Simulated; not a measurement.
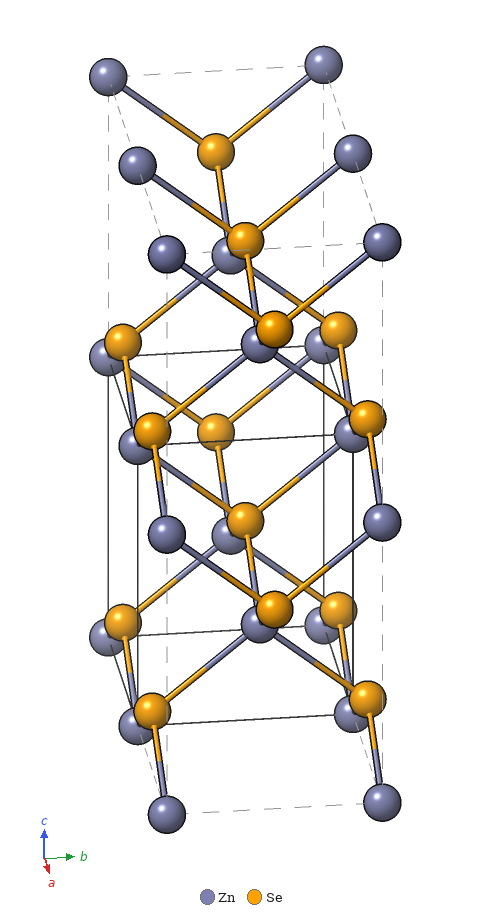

Shown here is a ball-and-stick view of the crystal, taken from a general direction. The solid frame is a single conventional unit cell within a 2×1×2 block.

ZnSe, space group Imm2 (No. 44), a = 4.01 Å, b = 4.01 Å, c = 5.67 Å, α = 90.00°, β = 90.00°, γ = 90.00°.

Method used: unnamed code, DFT PBE, scalar-relativistic, plane waves, PAW. It ran with plane-wave cutoff 420 eV, k-points about 0.24 Å⁻¹ apart, Gaussian smearing of 0.05 eV, no spin polarisation.

**How large a gap does the method give, if there is one?**

A semiconductor at this level, with a gap of 1.16 eV on the k-mesh (the true edges may lie between mesh points, so the gap can be somewhat smaller).

**What is the pressure at this volume?**

The computed pressure is 3.5 GPa (compressed: it would expand). The stress isn't hydrostatic: its largest component is 4.6 GPa in size.

Provenance: a structure as deposited in the Crystallography Open Database. The cell was then strained or its atoms displaced on purpose. It was the input of a calculation with the program.

At this level of theory the run's own cell isn't at rest (force components up to 1.2 eV/Å), so its distances can differ from those at equilibrium, the more so the softer the solid.

Time and hardware: the PBE single point behind this (2 atoms in its input) took 3.1 s of wall time on one thread of Intel Xeon 6975P-C (Granite Rapids), with a peak memory of 0.41 GiB. The command was `dft run input.yaml --threads 1 --pin off --max-ram 2560MiB --backend cpu --events-out ev --progress --plain --runs-dir out`. The host was shared, and the program was a development build.
